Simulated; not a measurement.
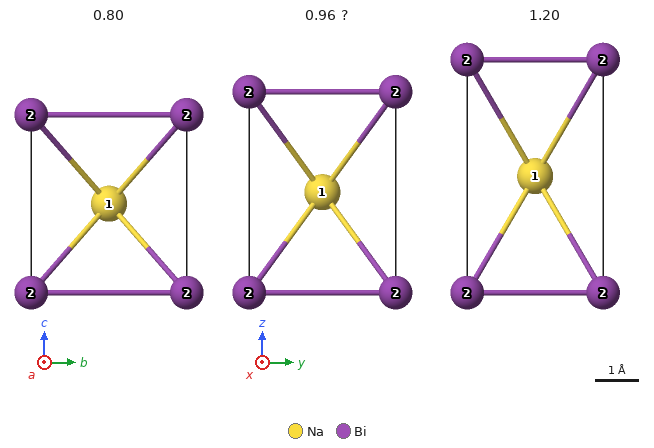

A crystal of NaBi (P4/mmm): the ratio of the cell's length along z to its lengths across, counted as 1 for the reference, is changed at fixed volume (a c/a path), with the atoms kept at their fractional coordinates. x, y and z are the Cartesian axes of the input. The picture is a ball-and-stick view of the cell of the calculation, seen along the a axis.

Computed with DFT LDA, scalar-relativistic, plane waves, PAW. Set-up: plane-wave cutoff 420 eV; k-point mesh 16 × 16 × 12; occupations gaussian; smearing width 0.15 eV; no spin polarisation. Energies (free energies at the smearing named) are counted from the cell as listed in its source, which wasn't relaxed.

```csv
axial ratio over its reference value,E − E(ref) (meV/atom)
0.80,59.8
0.85,41.4
0.92,15.9
0.96,?
1.00,0.0
1.05,3.6
1.10,17.9
1.20,70.6
```

Q: Fill in the missing row.

A: A straight line between the two neighbours gives 8.0 meV/atom. A cubic through the four nearest rows (0.85, 0.92, 1.00, 1.05) gives, with Lagrange weights, (−0.0686)(41.4) + (0.5440)(15.9) + (0.6600)(0.0) + (−0.1354)(3.6) = 5.3 meV/atom. The calculation gives 5.3 meV/atom, so the cubic is right to the digits shown and the straight line 2.7 meV/atom too high, as the curve bends upwards here.

The whole profile:

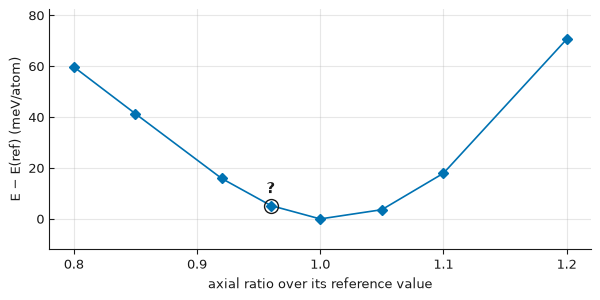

Time and hardware: 8 of the runs behind this (LDA single point; inputs of 2 atoms) took 9.6 to 13 s of wall time each (median 10 s), on one thread (processor not recorded). The program was a development build.
